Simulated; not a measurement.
System: InP₃, space group R-3m (No. 166).

The given structure:
```yaml
crystal:
  lattice:
    - [3.74150, 2.16016, 3.36925]
    - [-3.74150, 2.16016, 3.36925]
    - [0.00000, -4.32031, 3.36925]
  atoms:
    - { symbol: In, position: [0.27025, 0.27025, 0.27025] }
    - { symbol: In, position: [0.72975, 0.72975, 0.72975] }
    - { symbol: P, position: [0.79829, 0.24470, 0.79829] }
    - { symbol: P, position: [0.79829, 0.79829, 0.24470] }
    - { symbol: P, position: [0.24470, 0.79829, 0.79829] }
    - { symbol: P, position: [0.20171, 0.75530, 0.20171] }
    - { symbol: P, position: [0.75530, 0.20171, 0.20171] }
    - { symbol: P, position: [0.20171, 0.20171, 0.75530] }
```

Computed with an electronic-structure code: all atoms of one element of a crystal moved along a line, all else fixed, by plane-wave density functional theory with PAW datasets, free energies less that of the undisturbed cell; scalar-relativistic. Level: r2SCAN, no spin polarisation.

wave cutoff 500 eV; k mesh 6×6×6; occupations Gaussian; smearing width 0.15 eV; k shift (0, 0, 0) (mesh steps); start relaxed; moved element In; direction (0, 0, 1) (Cartesian unit vector).

The points at displacement −0.375, −0.125, 0.25 and 0.5 follow from computed ones by symmetry.

What does the calculation give for the energy change and force along the direction (sum over moved atoms) against displacement? The displacement takes the values −0.5000, −0.3750, −0.2500, −0.1250, 0.0000, 0.0625, 0.1250, 0.1875, 0.2500, 0.3125, 0.3750, 0.4375, 0.5000 Å.

The energy rises on both sides of the starting structure, which is therefore the lowest of these points. The energy change is 0.9649 eV/cell at displacement −0.5000 Å and 0.9649 eV/cell at 0.5000 Å; the lowest computed point is at displacement 0.0000 Å (0.0000 eV/cell). The force along the direction (sum over moved atoms) falls from 3.85 eV/Å at displacement −0.5000 Å to −3.85 eV/Å at 0.5000 Å, and changes sign near 0.00 Å. The harmonic force constant k (E = k x²/2 near the start) is 7.76 eV/Å².

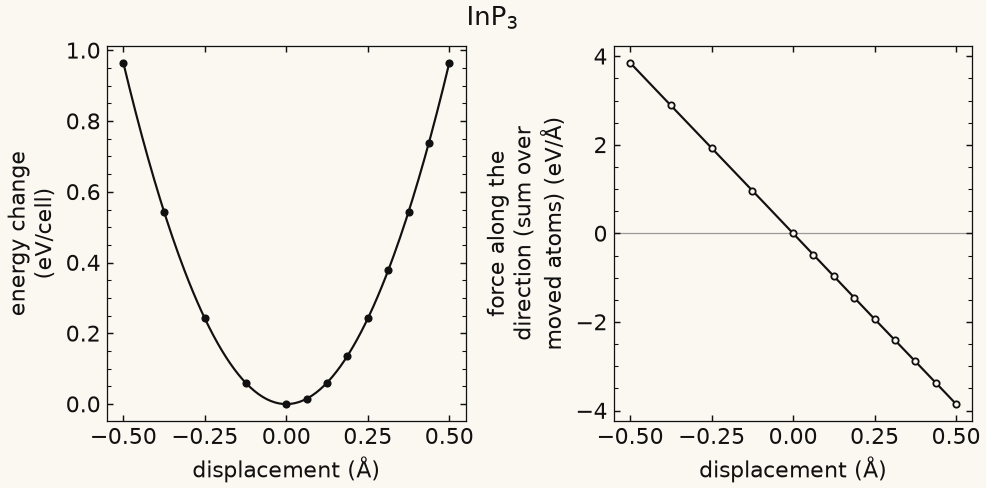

Run times: 9 of the runs behind this (r2SCAN single point; inputs of 8 atoms) took 10 to 18 s of wall time each (median 15 s), on 2 threads of virtual AMD Turin (Zen 5). Launch command: `dft run input.yaml --threads 2 --pin off --max-ram 5120MiB --backend cpu --events-out ev --progress --plain --runs-dir out`. The hosts were shared with other jobs. The program was a development build.
